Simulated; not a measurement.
## CrSiTe₃: an electron-density study

Space group R-3; not relaxed (largest force 0.3 eV/Å); the calculation finds a residual pressure of about −2 GPa at this fixed cell; spin-polarised. Net moment 6.0 μB in the 10-atom cell of the calculation; other magnetic orders weren't tried. The cell comes from a database of computed structures, not from a measurement.

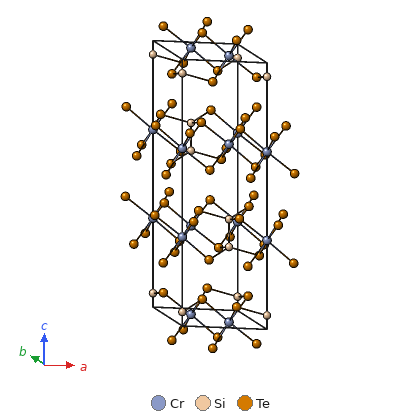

The conventional cell.

```xyz
30
Lattice="-3.4153 5.9154 0.0000 6.8305 0.0000 0.0000 0.0000 0.0000 -21.7730" Properties=species:S:1:pos:R:3 pbc="T T T"
Cr    3.4153    1.9718   -0.0105
Cr    0.0000    0.0000   -7.2681
Cr    0.0000    3.9436  -14.5259
Cr    3.4153    1.9718   -7.2472
Cr    0.0000    0.0000  -14.5050
Cr    0.0000    3.9436  -21.7626
Si    3.4153    1.9718  -13.3787
Si    0.0000    3.9436   -6.1211
Si    0.0000    0.0000  -20.6365
Si    0.0000    0.0000   -1.1366
Si    3.4153    1.9718  -15.6520
Si    0.0000    3.9436   -8.3944
Te    5.6131    1.8128   -5.5262
Te    2.1979    3.7846  -20.0414
Te   -1.2174    5.7563  -12.7838
Te    2.4541    3.9547   -5.5262
Te    2.4541    0.0111  -20.0414
Te   -0.9612    1.9829  -12.7838
Te    2.1786    0.1479   -5.5262
Te    5.5939    2.1197  -20.0414
Te    2.1786    4.0916  -12.7838
Te    1.2367    1.8238   -8.9892
Te   -2.1786    3.7957   -1.7316
Te    1.2366    5.7675  -16.2468
Te    4.3764    3.9325   -8.9892
Te    0.9612    5.9043   -1.7316
Te    0.9612    1.9607  -16.2468
Te    4.6327    0.1591   -8.9892
Te    1.2174    2.1308   -1.7316
Te   -2.1978    4.1026  -16.2468
```

Theory: DFT PBEsol, scalar-relativistic, plane waves, PAW.

Core electrons are frozen (PAW), so the maps are meaningful between the atoms, not at the nuclei.

Part 1: Bonding charge

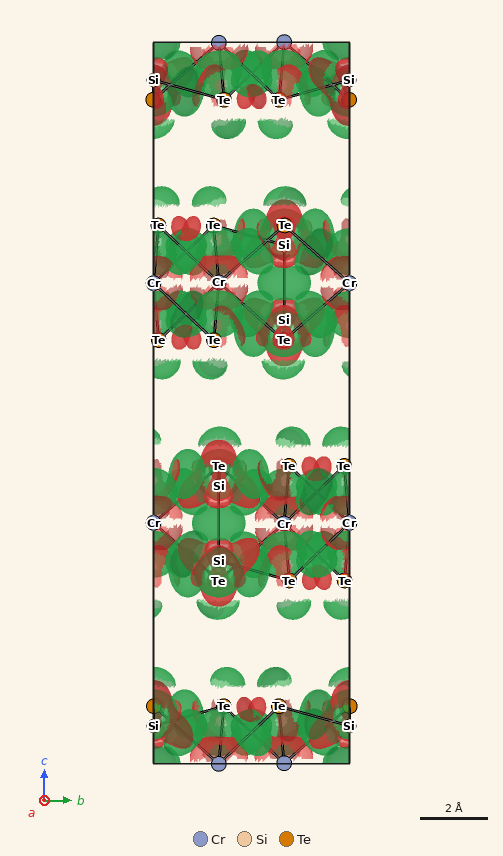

*Bonding charge density, ρ(crystal) − Σ ρ(neutral atoms): green surfaces at +0.03 and red ones at −0.03 e/Å³, in the conventional cell seen along the a axis (the regions close to the nuclei are left out). Cores are masked to 0.9 Å (Cr), 0.8 Å (Si) and 0.9 Å (Te).*

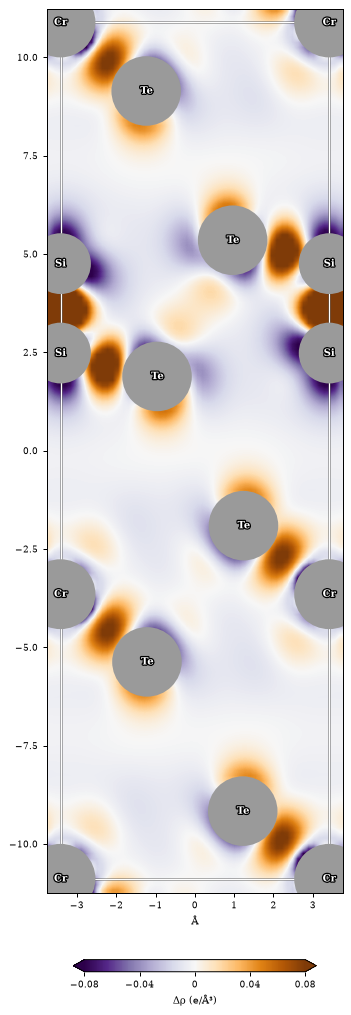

Second picture: a map on the (010) plane of the conventional cell, with grey discs over the atomic cores.

Read the map: where is density gained and where lost?

Si–Si (2.27 Å): Δρ is +0.24 e/Å³ at the midpoint, where it peaks: charge gathers in the bond, as in covalent bonding. Si–Te (2.53 Å): Δρ is +0.13 e/Å³ at the midpoint, with a peak of 0.13 e/Å³ 1.1 Å from Si: covalent bond charge. Cr–Te (2.79 Å): Δρ is +0.08 e/Å³ at the midpoint, where it peaks: charge gathers in the bond, as in covalent bonding. Over the whole cell, outside the masked cores, the largest gain, 0.24 e/Å³, lies 1.1 Å from a silicon nucleus, and the largest loss lies at the edge of the masked core of Si. In all about 0.22 e an atom is rearranged against the free atoms. Bader charges: Cr +0.86, Si +0.55 and Te −0.47 e.

Part 2: States by energy

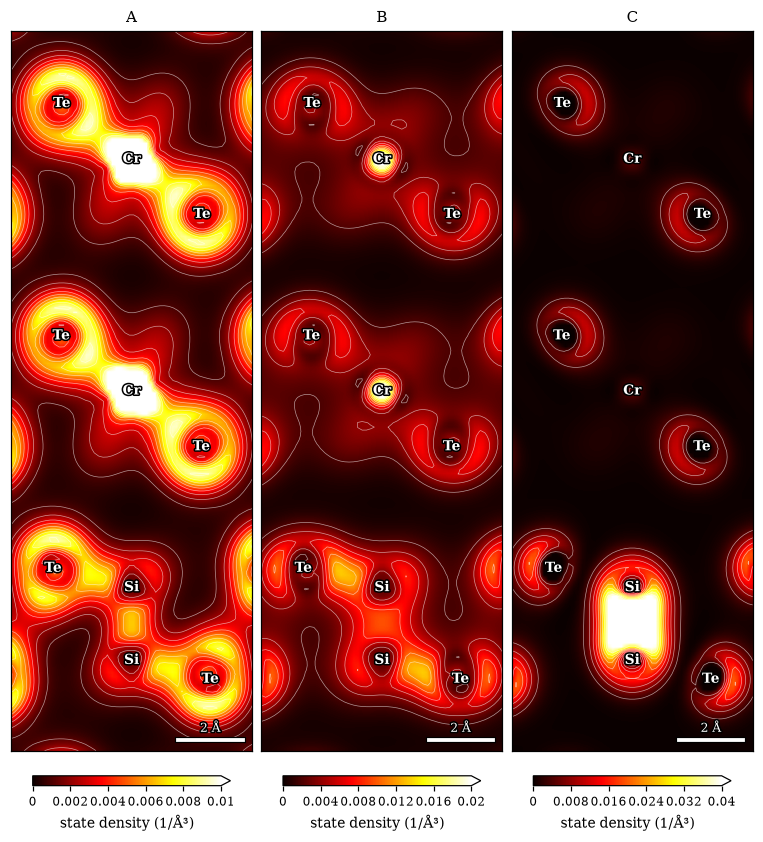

CrSiTe₃: densities of the states in three energy windows, on the (010) plane of the conventional cell.

Match the panels to the energy ranges (zero at the valence-band maximum): −8.3 to −7.6 eV, −4.8 to −3.2 eV and −3.2 to −1.6 eV.

Panel A: −3.2 to −1.6 eV, the middle third of the upper valence band, mainly Te 5p (65 %) and Cr 3d (20 %).
Panel B: −4.8 to −3.2 eV, the lower third of the upper valence band, mainly Te 5p (65 %) and Si 3p (20 %).
Panel C: −8.3 to −7.6 eV, a separate group of bands, mainly Si 3s (40 %), Te 5s (30 %) and Te 5p (20 %).
The characters are Löwdin shares on a minimal set of atomic orbitals.

Part 3: Another level of theory

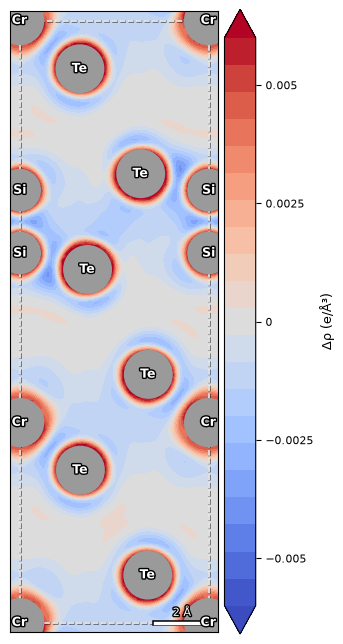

CrSiTe₃: difference of two self-consistent densities at the same geometry, ρ(LDA) − ρ(PBEsol), on the (010) plane of the conventional cell. Grey discs cover the cores, where the PAW densities can't be compared. Cores are masked to 0.9 Å (Cr), 0.8 Å (Si) and 0.9 Å (Te).

Both runs: unnamed code, scalar-relativistic, plane waves and PAW, same cutoff, k-points and PAW files (made with PBE).

What differs between the two levels of theory?

Against PBEsol, and outside the masked cores, the largest gain lies at the edge of the masked core of Te, and the largest loss, 0.004 e/Å³, lies 1.3 Å from a silicon nucleus and 1.4 Å from a tellurium one.
- Bader charges are Cr +0.86, Si +0.55 and Te −0.47 e with PBEsol and Cr +0.81, Si +0.53 and Te −0.45 e with LDA.
- At this volume the pressure is −2 GPa with PBEsol and −4 GPa with LDA.
- The gap on the mesh is 0.56 eV with PBEsol and 0.51 eV with LDA.
- The integrated |spin density| goes from 7.7 to 7.5 μB in the cell of the calculation, and part of the map comes from this change.

Part 4: Putting it together

Charge passes from Cr (Pauling electronegativity 1.66, the largest loss an atom) to Te (2.10, the largest gain), the direction that the scale predicts; the Bader charges fall short of whole formal charges, as they usually do.

Run times: 2.6 min (base cell), 61 s (state densities) and 2.4 min (LDA), on 2 threads of Arm Neoverse V1, on a shared host.
